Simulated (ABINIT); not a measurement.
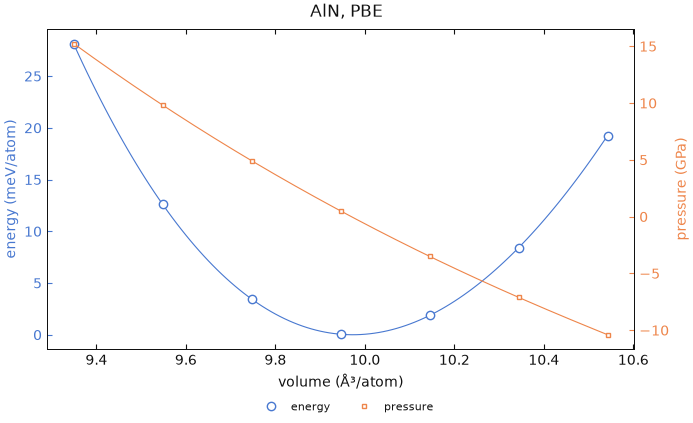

How it was computed, with ABINIT 10.8.3: plane-wave DFT, no spin polarisation; energies at scaled volumes of the given cell, shape and fractions fixed, counted from the fit's minimum, third-order Birch-Murnaghan fit. Level: PBE.

- k mesh: 9×9×7
- occupations: Fermi–Dirac
- smearing width: 0.05 eV
- potentials: JTH PAW PBE v2.0
- wave cutoff: 707.5 eV
- program settings: ecut fine grid 1306.15 eV

Starting cell:
```yaml
crystal:
  lattice:
    - [3.31212, 0.00000, 0.00000]
    - [-1.65606, 2.86838, 0.00000]
    - [0.00000, 0.00000, 4.18756]
  atoms:
    - { symbol: Al, position: [0.66667, 0.33333, 0.25000] }
    - { symbol: Al, position: [0.33333, 0.66667, 0.75000] }
    - { symbol: N, position: [0.66667, 0.33333, 0.75000] }
    - { symbol: N, position: [0.33333, 0.66667, 0.25000] }
```

**Figure.** Energy and pressure against volume for AlN, space group P6_3/mmc (No. 194).

A third-order Birch–Murnaghan fit gives V0 = 9.97 Å³/atom, B0 = 208 GPa and B′ = 3.9. The energy is 28.15 meV/atom at volume 9.35 Å³/atom and 19.25 meV/atom at 10.54 Å³/atom; the lowest computed point is at volume 9.95 Å³/atom (0.06 meV/atom), in a single well. The pressure falls from 15.24 GPa at volume 9.35 Å³/atom to −10.40 GPa at 10.54 Å³/atom, and changes sign near 9.97 Å³/atom.

Note: pressures at fixed basis lie under the slope of the energies; the atomic fractions, and in a volume scan the shape, are frozen while scaling, which makes layered, chain and framework solids too stiff.

Input file:
```
ndtset 7
getwfk -1
scalecart1 3*0.9795861087
scalecart2 3*0.9864848297
scalecart3 3*0.9932883884
scalecart4 3*1.0000000000
scalecart5 3*1.0066227096
scalecart6 3*1.0131594038
scalecart7 3*1.0196128224

pp_dirpath "./"
pseudos "Al.GGA_PBE-JTH.xml, N.GGA_PBE-JTH.xml"

acell 3*1.0 Angstrom
rprim
     3.3121157418     0.0000000000     0.0000000000
    -1.6560578709     2.8683763727     0.0000000000
     0.0000000000     0.0000000000     4.1875630000
ntypat 2
znucl 13 7
natom 4
typat 1 1 2 2
xred
     0.6666666667     0.3333333333     0.2500000000
     0.3333333333     0.6666666667     0.7500000000
     0.6666666667     0.3333333333     0.7500000000
     0.3333333333     0.6666666667     0.2500000000

ecut 26.0
pawecutdg 48.0

kptopt 1
ngkpt 9 9 7
nshiftk 1
shiftk 0.0 0.0 0.0

ixc 11

nband 12
occopt 3
tsmear 0.05 eV

nstep 100
tolvrs 1.0e-9

iomode 3
prtwf 1
prtden 0
prteig 0
prtebands 0
enunit 2
```

Run as:
```bash
abinit run.abi > log 2>&1
```

Run time: the PBE equation of state behind this (4 atoms in its input) took 2.5 min (wall time) on one thread of Arm Neoverse V2. The host was shared with other jobs.
